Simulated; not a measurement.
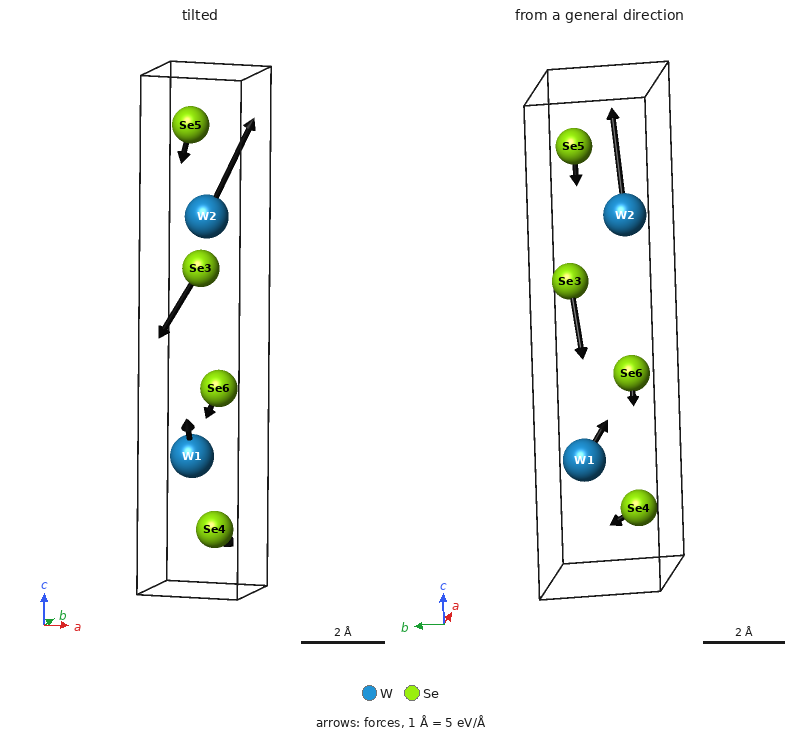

Structure drawing (spheres-only), viewed slightly off an axis and from a general direction. The parallelepiped is the simulation cell. The arrows are the computed forces on the atoms.

System: WSe₂. Computational set-up: DFT LDA, scalar-relativistic, plane waves, PAW, a 420 eV plane-wave basis, a 12×12×2 sampling of the Brillouin zone, Gaussian smearing of 0.05 eV, no spin polarisation.

> Is the structure at a minimum of the energy?

No. The atoms still feel forces of up to about 11 eV/Å, far above a usual threshold of 0.01 to 0.03 eV/Å.

> Name the atom under the greatest force.

W2, about 11 eV/Å.

The structure comes from a structure as deposited in the Crystallography Open Database. The cell was then strained or its atoms displaced on purpose. An electronic-structure calculation with the program was run on it.

The LDA single point behind this (6 atoms in its input) took 1.8 min of wall time on one thread of Arm Neoverse V2, with a peak memory of 0.79 GiB. The host was shared, and the program was a development build.
